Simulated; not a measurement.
**Run report: HfO₂, band-structure calculation (part 1 of 2)**

The run: band-structure calculation of HfO₂ (P2₁/c, 12 atoms in the cell). Method and program: DFT, PBE with spin-orbit coupling, plane waves, PAW.

The structure derives from a Materials Project entry. The geometry comes from this level: r2SCAN. Figures and captions count atoms from 1; the log counts them from 0 in places.

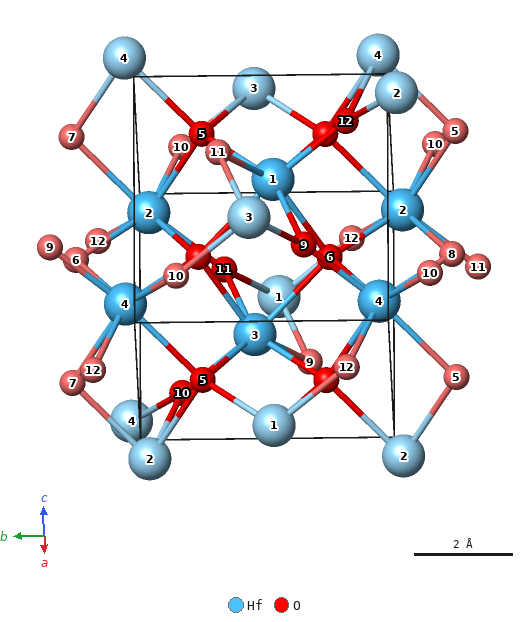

Fig. 1: The input geometry (ball-and-stick view of the cell of the calculation, seen at an oblique angle; neighbours outside the cell are drawn fainter; atoms are numbered from 1 in the order of the input). An atom can appear more than once, as a periodic image. Near neighbours in the periodic cell (some may lie outside the picture): Hf has 7 O at 2.04 to 2.25 Å; O has 4 Hf at 2.14 to 2.25 Å; O has 3 Hf at 2.04 to 2.14 Å.

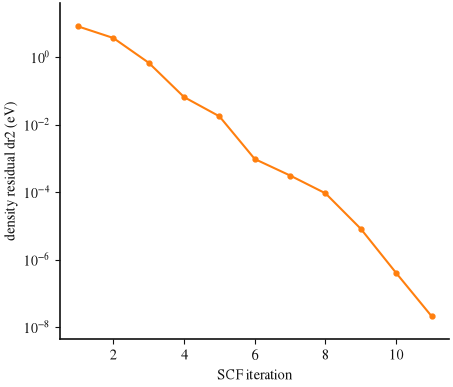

Fig. 2: Convergence of the self-consistent field: density residual dr2 against the SCF iteration. The residual falls at every step.

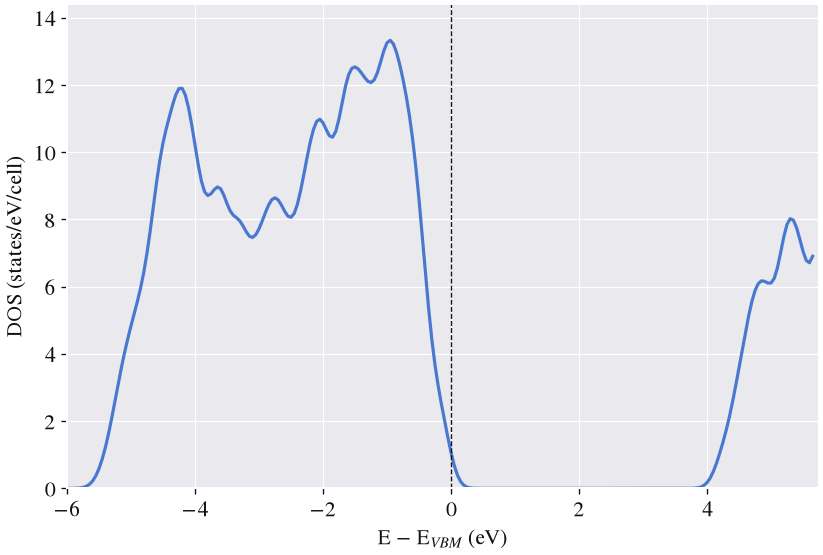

Fig. 3: Density of states (the curve is built from the levels of the k mesh with Gaussians 0.3 eV wide, which also blur the band edges), with energies from the valence-band top. There is a gap of 4.09 eV on the k-point mesh. Small ripples come from the finite k-point mesh.

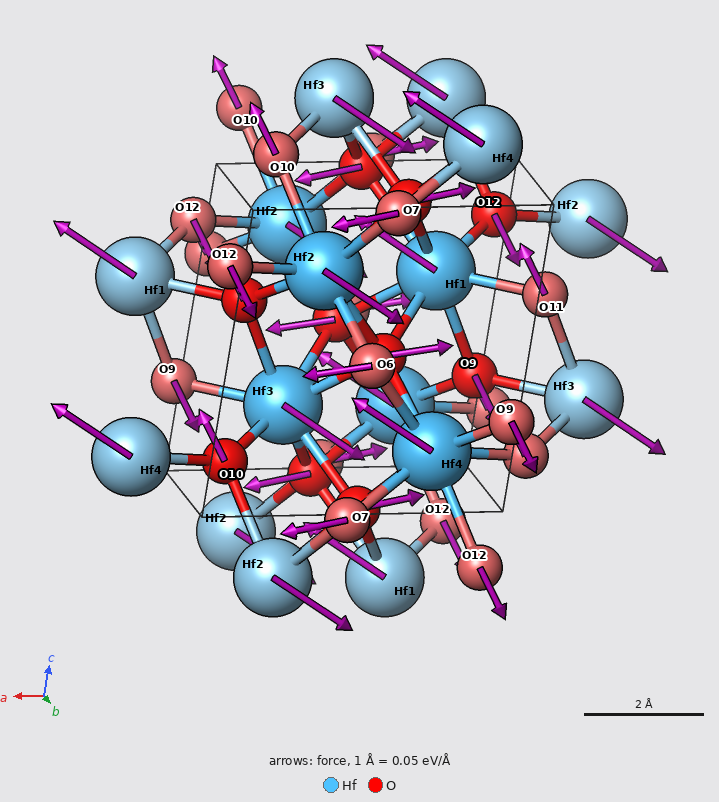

Fig. 4: Forces on the atoms as pink arrows (ball-and-stick view of the cell of the calculation, seen at an oblique angle; neighbours outside the cell are drawn fainter; atoms are numbered from 1 in the order of the input). The largest act on all 4 Hf atoms (0.08 eV/Å); O5, O6, O7, O8 (0.06 eV/Å); O9, O10, O11, O12 (0.05 eV/Å). The geometry is not a stationary point of this energy.

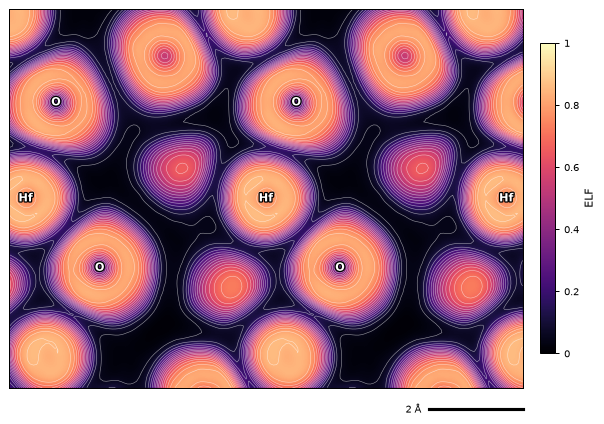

Fig. 5: ELF on the (011̄) plane of the conventional cell. The section cuts through Hf and O sites. Hf–O (2.14 Å): the ELF peaks at about 0.85 in the valence shell of O, 0.6 Å from its nucleus, and drops to about 0.15 between the two atoms. The strong features right at Hf lie inside the PAW spheres (semicore, d or f shells) and say nothing about bonding. In a PAW calculation such maps are meaningful between the atoms, not at the nuclei.

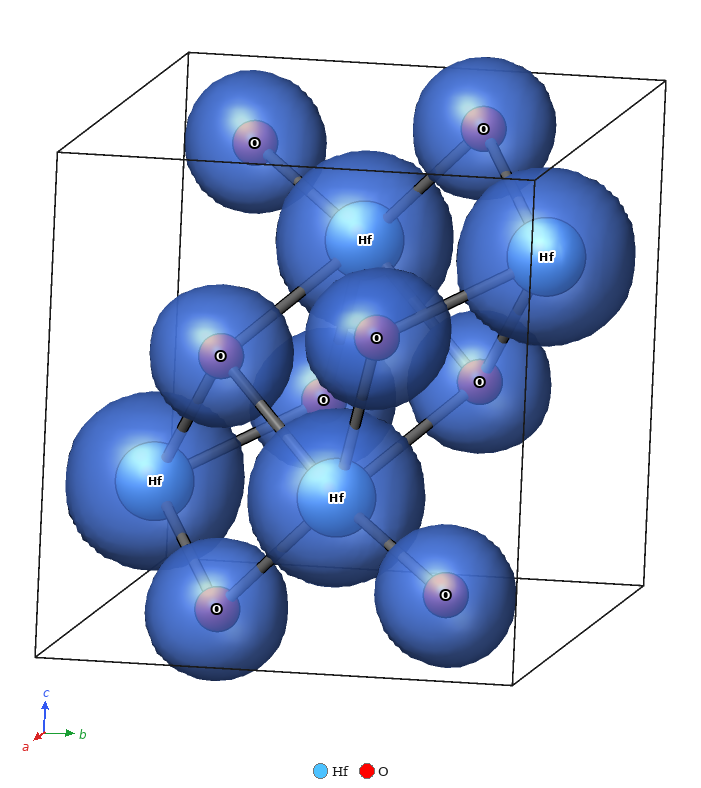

Fig. 6: Isosurface of the valence electron density at 1 e/Å³ (blue), seen slightly off an axis. Sticks mark near contacts. The outline is the cell set on symmetry axes. At this value the density breaks into separate islands; it holds about 80 % of the electrons treated as valence (semicore included). It is pinched off along the Hf–O (2.04 Å), Hf–O (2.14 Å) and Hf–O (2.24 Å) contacts. On the grid the lowest density along these lines, outside the cores, is 0.8 e/Å³ (Hf–O, 2.04 Å), 0.62 e/Å³ (Hf–O, 2.14 Å) and 0.48 e/Å³ (Hf–O, 2.24 Å).

The input that produced these results follows, with the program's output.

**Input file**
```yaml
crystal:
  lattice:
    - [5.1138648531, 0.0, 0.0047590261]
    - [0.0, 5.1814079143, 0.0]
    - [-0.8746903931, 0.0, 5.2222785671]
  atoms:
    - { symbol: Hf, position: [0.2761892212, 0.4581828149, 0.7081931631] }
    - { symbol: Hf, position: [0.7238107788, 0.9581828149, 0.7918068369] }
    - { symbol: Hf, position: [0.7238107788, 0.5418171851, 0.2918068369] }
    - { symbol: Hf, position: [0.2761892212, 0.0418171851, 0.2081931631] }
    - { symbol: O, position: [0.4479259156, 0.7423207018, 0.9785125421] }
    - { symbol: O, position: [0.5520740844, 0.2423207018, 0.5214874579] }
    - { symbol: O, position: [0.5520740844, 0.2576792982, 0.0214874579] }
    - { symbol: O, position: [0.4479259156, 0.7576792982, 0.4785125421] }
    - { symbol: O, position: [0.0701456268, 0.3338701126, 0.3439483467] }
    - { symbol: O, position: [0.9298543732, 0.8338701126, 0.1560516533] }
    - { symbol: O, position: [0.9298543732, 0.6661298874, 0.6560516533] }
    - { symbol: O, position: [0.0701456268, 0.1661298874, 0.8439483467] }
kpoints:
  mp_grid: { grid: [6, 6, 6] }
  band_path:
    path:
      - [0.0, 0.0, 0.0]
      - [0.0, 0.5, 0.0]
      - [0.0, 0.5, 0.5]
      - [0.0, 0.0, 0.5]
      - [-0.5, 0.0, 0.5]
      - [-0.5, 0.5, 0.5]
      - [-0.5, 0.5, 0.0]
      - [-0.5, 0.0, 0.0]
    npoints: 1
hamiltonian:
  xc: pbe
scf:
  occupations: { method: fixed }
  n_extra_bands: 14
magnetization:
  noncollinear: true
  spin_orbit: true
output:
  forces: true
  stress: true
  eigenvalues: true
  write_density: true
  write_potential: true
  elf: true
  volumetric_format: npy
```

**Output**
```
scf.n_extra_bands = 14 over 152 filled bands (N_el = 152.0): the run solves 166 bands
Engine: dft, x86_64-unknown-linux-gnu
Pseudopotentials: kind: paw_fr
Pseudopotential: Hf, paw_fr, valence charge 26, recommended cutoff 420 eV (normal), Hf.paw#standard-fr
Pseudopotential: O, paw_fr, valence charge 6, recommended cutoff 420 eV (normal), O.paw#standard-fr
Functional definition: PBE
  parameter kappa = 0.804
  parameter beta = 0.06672455060314922
  exchange = pbe_x(kappa = kappa, mu = beta*pi^2/3)
  correlation = pbe_c(beta = beta)
non-collinear run that drives no moment, with spin-orbit: no starting moment large enough to seed its density (crystal.atoms[].spin), no starting occupations that ask for one, no magnetisation constraint and no magnetic field, so the semilocal B_xc is pinned to zero
Crystal: 12 atoms, lattice volume = 138.396 Å³
Basis set: ecut = 420 eV, 2703 PW (Γ), exchange–correlation on 72×72×72 points (8 copies of the dense FFT grid, shifted against one another)
Bands: 166, of which v1, the nominal top of the filled ones, is band 152 counted from 1 (151 counted from 0)
Symmetry: 4 space group operations + 4 with time reversal
Magnetic group: BNS 14.76 (UNI 83), of the structure as read, at distance tolerance 5.2e-5 Å
k-points: 80 of 216
Projection manifold: j_resolved (fully-relativistic pseudo-atomic orbitals)
Non-local potential: Hf, projectors of the file, l = 0: 3, l = 1: 4, l = 2: 4, l = 3: 6
Non-local potential: O, projectors of the file, l = 0: 2, l = 1: 4, l = 2: 2
PAW form: soft (Blöchl's): semilocal exchange-correlation on the pseudo side does not see the compensation charge
PAW one-centre angular grid: Hf, 590 points (default); XC on 64 Gauss nodes
PAW one-centre angular grid: O, 110 points (default); XC on 64 Gauss nodes
Initial density: superposition of atomic densities (chi_scale 0.1, normalization cell, long waves kept (reshape's long-wave potential 0.02 eV rms))
Initial wavefunctions: pseudopotential atomic-orbital guess
Functional: x = pbe(κ = 0.804, μ = 0.2195149727645171), c = pbe(β = 0.06672455060314922)
SCF iter   1: F=—  HF=-67523.540168 eV  |F-HF|=—  |Δ(HF+E_count)|=         —  Δρ=8.27e-2  dr2=8.20e0  dr2_m=0.00e0 (ungated)  ethr=3.10e-3  |M|=0.00e0 ∫|m|=0.00e0 μB  |m|>n=0.0e0 m-floor=0.0e0 τ_xc=0.0e0  β_m=0.30  ⟨swp⟩=4.2  Hψ=24937  notcnv=0  defer=684
preconditioner: auto → Resta (q_TF=auto, 2.771 Å⁻¹)  ε∞=5.5  [insulator: Δε(μ)=3.100 eV  Ē_g=17.772 eV  n_scr=52 (ndim 8)  ℏωp=37.9 eV  f_vac=0.008  ε∞_Penn≈5.5]
spin=Noncollinear: Resta preconditioning applied to the charge; magnetization (m_x, m_y, m_z) channels mix plain (no charge-response kernel on spin).
SCF iter   2: F=—  HF=-67522.146716 eV  |F-HF|=—  |Δ(HF+E_count)|=    1.39e0  Δρ=5.43e-2  dr2=3.71e0  dr2_m=0.00e0 (ungated)  ethr=3.10e-3  |M|=0.00e0 ∫|m|=0.00e0 μB  |m|>n=0.0e0 m-floor=0.0e0 τ_xc=0.0e0  β_m=0.52  ⟨swp⟩=3.0  Hψ=13748  notcnv=0  defer=676
SCF iter   3: F=—  HF=-67521.228347 eV  |F-HF|=—  |Δ(HF+E_count)|=   9.18e-1  Δρ=2.17e-2  dr2=6.85e-1  dr2_m=0.00e0 (ungated)  ethr=2.44e-3  |M|=0.00e0 ∫|m|=0.00e0 μB  |m|>n=0.0e0 m-floor=0.0e0 τ_xc=0.0e0  β_m=0.55  ⟨swp⟩=2.1  Hψ=8738  notcnv=0  defer=682
SCF iter   4: F=—  HF=-67521.101959 eV  |F-HF|=—  |Δ(HF+E_count)|=   1.26e-1  Δρ=7.48e-3  dr2=6.59e-2  dr2_m=0.00e0 (ungated)  ethr=4.51e-4  |M|=0.00e0 ∫|m|=0.00e0 μB  |m|>n=0.0e0 m-floor=0.0e0 τ_xc=0.0e0  β_m=0.77  ⟨swp⟩=3.0  Hψ=12738  notcnv=0  defer=796
SCF iter   5: F=—  HF=-67521.137600 eV  |F-HF|=—  |Δ(HF+E_count)|=   3.56e-2  Δρ=3.45e-3  dr2=1.77e-2  dr2_m=0.00e0 (ungated)  ethr=4.33e-5  |M|=0.00e0 ∫|m|=0.00e0 μB  |m|>n=0.0e0 m-floor=0.0e0 τ_xc=0.0e0  β_m=0.68  ⟨swp⟩=2.0  Hψ=11786  notcnv=0  defer=798
SCF iter   6: F=—  HF=-67521.133277 eV  |F-HF|=—  |Δ(HF+E_count)|=   4.32e-3  Δρ=8.59e-4  dr2=9.62e-4  dr2_m=0.00e0 (ungated)  ethr=1.16e-5  |M|=0.00e0 ∫|m|=0.00e0 μB  |m|>n=0.0e0 m-floor=0.0e0 τ_xc=0.0e0  β_m=0.84  ⟨swp⟩=2.1  Hψ=12587  notcnv=0  defer=800
SCF iter   7: F=—  HF=-67521.134489 eV  |F-HF|=—  |Δ(HF+E_count)|=   1.21e-3  Δρ=4.47e-4  dr2=3.12e-4  dr2_m=0.00e0 (ungated)  ethr=6.33e-7  |M|=0.00e0 ∫|m|=0.00e0 μB  |m|>n=0.0e0 m-floor=0.0e0 τ_xc=0.0e0  β_m=0.92  ⟨swp⟩=2.0  Hψ=12749  notcnv=0  defer=800
SCF iter   8: F=—  HF=-67521.134442 eV  |F-HF|=—  |Δ(HF+E_count)|=   4.72e-5  Δρ=2.94e-4  dr2=9.27e-5  dr2_m=0.00e0 (ungated)  ethr=2.05e-7  |M|=0.00e0 ∫|m|=0.00e0 μB  |m|>n=0.0e0 m-floor=0.0e0 τ_xc=0.0e0  β_m=0.78  ⟨swp⟩=2.0  Hψ=12564  notcnv=0  defer=760
SCF iter   9: F=—  HF=-67521.134871 eV  |F-HF|=—  |Δ(HF+E_count)|=   4.29e-4  Δρ=7.60e-5  dr2=8.22e-6  dr2_m=0.00e0 (ungated)  ethr=6.10e-8  |M|=0.00e0 ∫|m|=0.00e0 μB  |m|>n=0.0e0 m-floor=0.0e0 τ_xc=0.0e0  β_m=0.88  ⟨swp⟩=2.0  Hψ=11255  notcnv=0  defer=630
SCF iter  10: F=—  HF=-67521.134877 eV  |F-HF|=—  |Δ(HF+E_count)|=   6.61e-6  Δρ=1.59e-5  dr2=4.04e-7  dr2_m=0.00e0 (ungated)  ethr=5.41e-9  |M|=0.00e0 ∫|m|=0.00e0 μB  |m|>n=0.0e0 m-floor=0.0e0 τ_xc=0.0e0  β_m=0.94  ⟨swp⟩=2.0  Hψ=12475  notcnv=0  defer=630
SCF iter  11: F=-67521.134878 eV  HF=-67521.134878 eV  |F-HF|=1.81e-8  |Δ(HF+E_count)|=   5.40e-7  Δρ=3.44e-6  dr2=2.13e-8  dr2_m=0.00e0 (ungated)  ethr=6.58e-11  |M|=0.00e0 ∫|m|=0.00e0 μB  |m|>n=0.0e0 m-floor=0.0e0 τ_xc=0.0e0  ⟨swp⟩=16.9  Hψ=62718  notcnv=0
SCF 1 converged in 11 iterations: F = -67521.134878 eV  dr2 = 2.13e-8
  greatest PAW one-centre occupation: 0.999 electrons in one spin orbital (limit 2), on the Hf atom at site 3 (counted from 0), in its partial waves of l = 0
NSCF: frozen V_eff on 8 k-points
SCF converged after 11 iterations
Magnetization: |M| = 0.0000 μB,  M = (+0.0000, +0.0000, +0.0000) μB
Absolute magnetization: 0.0000 μB (∫|m|)
  site 0: m = (+0.0000, +0.0000, +0.0000) μB, |m| = 0.0000 μB  (R = 0.84 Å)
  site 1: m = (+0.0000, +0.0000, +0.0000) μB, |m| = 0.0000 μB  (R = 0.84 Å)
  site 2: m = (+0.0000, +0.0000, +0.0000) μB, |m| = 0.0000 μB  (R = 0.84 Å)
  site 3: m = (+0.0000, +0.0000, +0.0000) μB, |m| = 0.0000 μB  (R = 0.84 Å)
  site 4: m = (+0.0000, +0.0000, +0.0000) μB, |m| = 0.0000 μB  (R = 0.88 Å)
  site 5: m = (+0.0000, +0.0000, +0.0000) μB, |m| = 0.0000 μB  (R = 0.88 Å)
  site 6: m = (+0.0000, +0.0000, +0.0000) μB, |m| = 0.0000 μB  (R = 0.88 Å)
  site 7: m = (+0.0000, +0.0000, +0.0000) μB, |m| = 0.0000 μB  (R = 0.88 Å)
  site 8: m = (+0.0000, +0.0000, +0.0000) μB, |m| = 0.0000 μB  (R = 0.84 Å)
  site 9: m = (+0.0000, +0.0000, +0.0000) μB, |m| = 0.0000 μB  (R = 0.84 Å)
  site 10: m = (+0.0000, +0.0000, +0.0000) μB, |m| = 0.0000 μB  (R = 0.84 Å)
  site 11: m = (+0.0000, +0.0000, +0.0000) μB, |m| = 0.0000 μB  (R = 0.84 Å)
Free energy (F): -67521.134878 eV
Harris-Foulkes:  -67521.134878 eV  (|F-HF|=1.81e-8)
Internal energy: -67521.134878 eV  (E = F + TS)
E sigma→0 (E₀):  -67521.134878 eV
Fermi energy:    14.146965 eV
--- Per-component energies (eV) ---
  E_band       = 11.866943
  E_kinetic    = 3092.995642
  E_local      = -24590.863877  (includes V_loc(G=0)·N_el)
  E_nonlocal   = -4593.085784
  E_hartree    = 11254.435880
  E_xc         = -1790.903400
  E_vxc        = -1820.288529  (∫ρ·V_xc dr)
  E_paw        = -29048.309629  (= ΣΔE_a)
  E_vpaw       = 5414.218571  (= ΣTr[D̂ρ^β])
  E_aug_tail   = 0.019893  (compensation charges beyond the density's cutoff)
  E_ewald      = -21845.423603
  E_smearing   = -0.000000  (= −TS)
  E_closure    = 0.000000  (closes the sum)
  Σ components = -67521.134878   (vs F -67521.134878, Δ=0.00e0)
--- Forces (eV/Å), atoms counted from 1 ---
  atom   1  Hf     0.06928526    -0.00595331     0.04800039
  atom   2  Hf    -0.06928526    -0.00595331    -0.04800039
  atom   3  Hf    -0.06928526     0.00595331    -0.04800039
  atom   4  Hf     0.06928526     0.00595331     0.04800039
  atom   5  O     -0.05876197    -0.00952933     0.00951583
  atom   6  O      0.05876197    -0.00952933    -0.00951583
  atom   7  O      0.05876197     0.00952933    -0.00951583
  atom   8  O     -0.05876197     0.00952933     0.00951583
  atom   9  O     -0.02179471    -0.00271909    -0.04538159
  atom  10  O      0.02179471    -0.00271909     0.04538159
  atom  11  O      0.02179471     0.00271909     0.04538159
  atom  12  O     -0.02179471     0.00271909    -0.04538159
  max |Σ_I F_I| component: 6.94e-18 eV/Å
--- Stress (GPa, compression-positive) ---
        5.338846      -0.000000       0.097170
       -0.000000       5.343783      -0.000000
        0.097171      -0.000000       5.172925
  P = ⅓ Tr σ = 5.2852 GPa (52.852 kbar)
--- Band table (eV; the first three rows and the last of 80) ---
```

The run behind this (12 atoms in its input) took 25 s of wall time on one NVIDIA H100 GPU, with 2 threads of AMD EPYC 7R13 (Zen 3). The host was shared, so the time is rough. The program was a development build.
